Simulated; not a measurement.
## GaAs: single-point calculation (part 2 of 2)

Continued. System: GaAs (32 atoms in the cell). Method: DFT PBEsol, scalar-relativistic, plane waves, PAW, no spin polarisation; cutoff 420 eV, 3×3×3 k-mesh, Gaussian smearing of 0.02 eV. The structure derives from a Materials Project entry. It belongs to a series of runs on one base structure; here: the perfect crystal in a cell of 32 atoms.

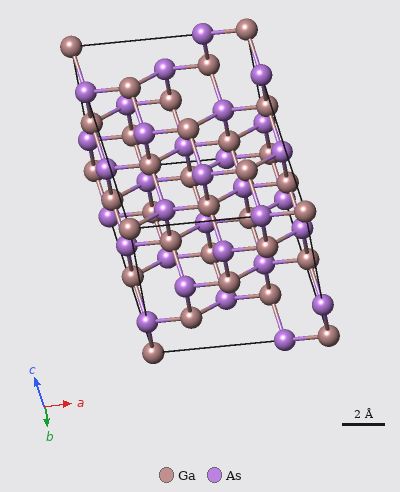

The structure as given in the input (ball-and-stick view of the cell of the calculation, seen at an oblique angle).

### Log, continued
```
  k-point 0: bands = ["-27.1502", "-27.1502", "-27.1502", "-27.1494", "-27.1494", "-27.1494", "-27.1490", "-27.1490", "-27.1490", "-27.1490", ... 59 levels left out ..., "-27.1393", "-27.1393", "-27.1393", "-27.1393", "-27.1393", "-27.1393", "-27.1393", "-27.1393", "-27.1385", "-27.1385", "-27.1385", "-6.8734", "-6.8734", "-6.8734", "-6.8386", "-6.8386", "-6.8386", "-6.8386", "-6.8386", "-6.8386", "-6.8386", "-6.8386", "-6.8386", "-6.8386", "-6.8386", "-6.8386", "-6.7606", "-6.7606", "-6.7606",
      "-6.7373", "-6.7373", "-6.7373", "-6.7373", "-6.7373", "-6.7373", "-6.7373", "-6.7373", "-6.7373", "-6.7373", "-6.7373", "-6.7373", "-6.7353", "-6.7353", "-6.7353", "-6.7353", "-6.7353", "-6.7353", "-6.7353", "-6.7353", "-6.7353", "-6.7353", "-6.7353", "-6.7353", "-6.7112", "-6.7112", "-6.7112", "-6.7112", "-6.7112", "-6.7112", "-6.7079", "-6.7079", "-6.7079", "-6.6838", "-6.6838", "-6.6838", "-6.6838", "-6.6838", "-6.6838", "-6.6838",
      "-6.6838", "-6.6838", "-6.6838", "-6.6838", "-6.6838", "-6.6818", "-6.6818", "-6.6817", "-6.6817", "-6.6817", "-6.6817", "-6.6817", "-6.6817", "-6.6817", "-6.6817", "-6.6817", "-6.6817", "-6.6817", "-6.6817", "-6.6695", "-6.6695", "-6.6695", "-4.7176", "-3.0779", "-3.0779", "-3.0779", "-3.0779", "-3.0779", "-3.0779", "-3.0779", "-3.0779", "-3.0779", "-3.0779", "-3.0779", "-3.0779", "-2.2165", "-2.2165", "-2.2165", "1.1925", "1.1925",
      "1.1925", "2.3613", "2.3613", "2.3613", "2.3613", "2.3613", "2.3613", "2.3613", "2.3613", "2.3613", "2.3613", "2.3613", "2.3613", "4.6321", "4.6321", "4.6321", "4.6321", "4.6321", "4.6321", "4.6321", "4.6321", "4.6321", "4.6321", "4.6321", "4.6321", "5.3348", "5.3348", "5.3348", "5.3348", "5.3348", "5.3348", "6.7968", "6.7968", "6.7968", "6.7968", "6.7968", "6.7968", "6.7968", "6.7968", "6.7968",
      "6.7968", "6.7968", "6.7968", "8.0185", "8.0185", "8.0185", "8.4438", "9.3796", "9.3796", "9.3796", "9.6012", "9.6012", "9.6012", "10.6880", "10.6880", "10.6880", "10.6880", "10.6880", "10.6880", "10.6880", "10.6880", "10.6880", "10.6880", "10.6880", "10.6880", "11.7191", "11.7191", "11.7191", "13.5652", "13.5652", "13.5652", "13.5652", "13.5652", "13.5652", "13.5652", "13.5652", "13.5652", "13.5652", "13.5652", "13.5652",
      "13.6431", "13.6431", "13.6431", "13.6431", "13.6431", "13.6431", "13.6431", "13.6431", "13.6431", "13.6431", "13.6431"]
  k-point 1: bands = ["-27.1500", "-27.1500", "-27.1499", "-27.1494", "-27.1494", "-27.1494", "-27.1493", "-27.1493", "-27.1493", "-27.1493", ... 59 levels left out ..., "-27.1391", "-27.1391", "-27.1391", "-27.1391", "-27.1391", "-27.1390", "-27.1389", "-27.1389", "-27.1387", "-27.1386", "-27.1386", "-6.8678", "-6.8651", "-6.8651", "-6.8556", "-6.8485", "-6.8485", "-6.8485", "-6.8485", "-6.8476", "-6.8476", "-6.8313", "-6.8313", "-6.8313", "-6.8313", "-6.8110", "-6.7774", "-6.7571", "-6.7549",
      "-6.7478", "-6.7444", "-6.7412", "-6.7412", "-6.7412", "-6.7412", "-6.7384", "-6.7384", "-6.7384", "-6.7384", "-6.7358", "-6.7358", "-6.7358", "-6.7358", "-6.7332", "-6.7332", "-6.7304", "-6.7291", "-6.7291", "-6.7291", "-6.7291", "-6.7266", "-6.7266", "-6.7230", "-6.7193", "-6.7187", "-6.7187", "-6.7164", "-6.7164", "-6.7143", "-6.7023", "-6.7023", "-6.7011", "-6.6923", "-6.6923", "-6.6901", "-6.6860", "-6.6860", "-6.6860", "-6.6860",
      "-6.6858", "-6.6858", "-6.6858", "-6.6858", "-6.6848", "-6.6830", "-6.6812", "-6.6800", "-6.6793", "-6.6793", "-6.6793", "-6.6793", "-6.6789", "-6.6777", "-6.6777", "-6.6777", "-6.6777", "-6.6761", "-6.6761", "-6.6725", "-6.6716", "-6.6716", "-4.5014", "-3.9002", "-3.3867", "-3.3867", "-3.3867", "-3.3867", "-2.9082", "-2.9082", "-2.6844", "-2.6844", "-2.6844", "-2.6844", "-2.4911", "-2.4911", "-2.4055", "-2.2066", "1.2783", "1.5541",
      "1.6248", "1.6248", "1.6582", "1.6582", "1.6582", "1.6582", "2.2043", "2.2043", "2.6099", "2.6099", "2.6099", "2.6099", "3.8805", "4.0239", "4.5345", "4.6738", "4.6738", "4.6738", "4.6738", "4.7887", "4.7887", "5.1453", "5.1453", "5.3370", "5.3370", "5.5260", "5.7376", "5.7376", "5.7376", "5.7376", "5.9107", "5.9386", "5.9591", "5.9591", "6.0588", "6.2291", "6.2291", "6.2291", "6.2291", "6.8107",
      "6.8107", "6.8107", "6.8107", "7.3300", "7.4917", "7.9032", "9.6684", "9.8472", "9.9079", "9.9079", "10.1789", "10.4025", "10.4025", "10.4606", "10.4606", "10.4606", "10.4606", "10.5503", "10.8500", "10.8500", "10.8500", "10.8500", "11.1409", "11.3966", "11.3966", "11.7854", "11.8067", "11.8067", "11.9299", "12.1647", "12.1647", "12.1647", "12.1647", "12.3985", "12.3985", "12.3985", "12.3985", "12.4348", "12.5663", "12.6629",
      "13.0301", "13.0301", "13.4737", "13.4737", "13.4737", "13.4737", "13.5973", "13.8292", "14.1828", "14.1828", "14.1828"]
  k-point 2: bands = ["-27.1497", "-27.1497", "-27.1497", "-27.1495", "-27.1495", "-27.1495", "-27.1495", "-27.1495", "-27.1495", "-27.1494", ... 59 levels left out ..., "-27.1391", "-27.1391", "-27.1389", "-27.1389", "-27.1389", "-27.1389", "-27.1389", "-27.1389", "-27.1389", "-27.1389", "-27.1389", "-6.8579", "-6.8579", "-6.8579", "-6.8579", "-6.8579", "-6.8579", "-6.8484", "-6.8484", "-6.8484", "-6.8461", "-6.8461", "-6.8461", "-6.8238", "-6.8027", "-6.8027", "-6.8027", "-6.7495", "-6.7495",
      "-6.7495", "-6.7477", "-6.7477", "-6.7477", "-6.7448", "-6.7448", "-6.7371", "-6.7371", "-6.7371", "-6.7330", "-6.7330", "-6.7330", "-6.7297", "-6.7297", "-6.7297", "-6.7288", "-6.7288", "-6.7288", "-6.7288", "-6.7288", "-6.7288", "-6.7266", "-6.7266", "-6.7266", "-6.7206", "-6.7206", "-6.7206", "-6.7206", "-6.7206", "-6.7206", "-6.6957", "-6.6957", "-6.6957", "-6.6938", "-6.6938", "-6.6938", "-6.6938", "-6.6938", "-6.6938", "-6.6857",
      "-6.6857", "-6.6857", "-6.6850", "-6.6850", "-6.6850", "-6.6803", "-6.6803", "-6.6794", "-6.6794", "-6.6794", "-6.6768", "-6.6768", "-6.6768", "-6.6759", "-6.6759", "-6.6759", "-6.6759", "-6.6759", "-6.6759", "-6.6739", "-6.6739", "-6.6739", "-4.0933", "-4.0933", "-4.0933", "-3.5695", "-3.0348", "-3.0348", "-3.0348", "-2.8221", "-2.8221", "-2.8221", "-2.4268", "-2.4268", "-2.4268", "-2.4268", "-2.4268", "-2.4268", "1.5482", "1.5482",
      "1.5482", "1.5482", "1.5482", "1.5482", "1.6136", "1.6136", "1.6136", "2.3498", "2.3498", "2.3498", "2.6203", "4.2559", "4.2559", "4.2559", "4.4203", "4.4203", "4.4203", "4.4203", "4.4203", "4.4203", "5.2890", "5.2890", "5.2890", "5.3638", "5.3638", "5.3638", "5.6324", "5.6324", "5.6324", "5.6324", "5.6324", "5.6324", "5.9501", "5.9501", "5.9501", "6.3763", "6.3763", "6.3763", "7.0556", "7.0556",
      "7.0556", "7.0913", "7.0913", "7.1158", "7.1158", "7.1158", "9.1600", "10.0967", "10.0967", "10.0967", "10.1061", "10.1061", "10.1061", "10.2785", "10.2785", "10.2785", "10.4789", "10.4789", "10.4789", "10.4789", "10.4789", "10.4789", "11.6272", "11.6272", "11.6272", "11.8158", "11.8158", "11.8158", "12.4169", "12.4169", "12.4169", "12.6569", "12.6569", "12.6569", "12.6569", "12.6569", "12.6569", "12.6769", "12.6769", "13.0615",
      "13.0615", "13.0615", "13.5287", "13.5287", "13.5287", "13.7542", "13.7542", "13.7542", "14.0255", "14.0255", "14.0255"]
  k-point 3: bands = ["-27.1500", "-27.1497", "-27.1497", "-27.1497", "-27.1497", "-27.1496", "-27.1496", "-27.1496", "-27.1491", "-27.1491", ... 59 levels left out ..., "-27.1390", "-27.1390", "-27.1390", "-27.1390", "-27.1389", "-27.1389", "-27.1389", "-27.1389", "-27.1388", "-27.1388", "-27.1388", "-6.8642", "-6.8642", "-6.8577", "-6.8577", "-6.8577", "-6.8577", "-6.8506", "-6.8410", "-6.8410", "-6.8410", "-6.8410", "-6.8258", "-6.8258", "-6.8258", "-6.8258", "-6.7958", "-6.7487", "-6.7487",
      "-6.7403", "-6.7403", "-6.7403", "-6.7403", "-6.7398", "-6.7398", "-6.7398", "-6.7398", "-6.7385", "-6.7385", "-6.7385", "-6.7385", "-6.7369", "-6.7369", "-6.7369", "-6.7369", "-6.7310", "-6.7310", "-6.7310", "-6.7310", "-6.7244", "-6.7244", "-6.7239", "-6.7239", "-6.7189", "-6.7189", "-6.7189", "-6.7189", "-6.7157", "-6.7157", "-6.7005", "-6.6967", "-6.6967", "-6.6918", "-6.6918", "-6.6918", "-6.6918", "-6.6913", "-6.6913", "-6.6913",
      "-6.6913", "-6.6872", "-6.6794", "-6.6794", "-6.6794", "-6.6794", "-6.6789", "-6.6789", "-6.6789", "-6.6789", "-6.6787", "-6.6786", "-6.6786", "-6.6786", "-6.6786", "-6.6761", "-6.6761", "-6.6761", "-6.6761", "-6.6751", "-6.6751", "-6.6726", "-4.2902", "-3.7022", "-3.7022", "-3.7022", "-3.7022", "-3.1598", "-2.9852", "-2.9852", "-2.9852", "-2.9852", "-2.3004", "-2.3004", "-2.3004", "-2.3004", "-2.1730", "-2.1730", "1.3298", "1.3298",
      "1.5019", "1.5019", "1.5019", "1.5019", "1.5542", "1.5542", "1.5542", "1.5542", "2.6490", "3.6124", "3.6124", "3.6124", "3.6124", "4.2091", "4.2091", "4.2091", "4.2091", "4.6553", "4.6553", "4.7978", "4.7978", "5.2630", "5.2630", "5.2630", "5.2630", "5.2836", "5.7872", "5.7872", "5.9502", "5.9502", "5.9502", "5.9502", "6.2013", "6.2013", "6.2013", "6.2013", "6.5351", "6.5351", "6.5351", "6.5351",
      "6.8561", "6.8561", "6.8561", "6.8561", "7.0022", "7.0022", "9.5107", "9.5865", "9.5865", "9.5865", "9.5865", "10.4841", "10.5038", "10.5038", "10.5038", "10.5038", "10.5777", "11.0555", "11.2055", "11.2055", "11.3443", "11.3443", "11.3443", "11.3443", "11.4138", "11.4138", "11.7411", "11.7411", "11.7411", "11.7411", "12.5035", "12.5035", "12.5035", "12.5035", "12.8075", "12.8075", "12.8075", "12.8075", "13.0386", "13.0386",
      "13.0386", "13.0386", "13.2659", "13.2659", "13.3017", "13.3017", "13.3017", "13.3017", "13.6600", "13.6600", "13.6600"]
```

### Key numbers

| quantity | value |
| --- | --- |
| outcome | converged |
| space group (tolerance 0.01 Å) | F-43m (216) |
| electrons treated | 448 |
| free energy | −136909.7379 eV |
| Fermi energy | 8.232 eV |
| gap on the k-point mesh | 0.43 eV |
| pressure | 0.02 GPa |
| largest force (length of the vector) | under 0.001 eV/Å |
| hardware | 4 threads of Intel Xeon @ 2.70GHz, 189 GiB of memory available, shared host |
| wall time | 36 s (CPU time 2 min) |
| peak memory | 3.3 GiB |
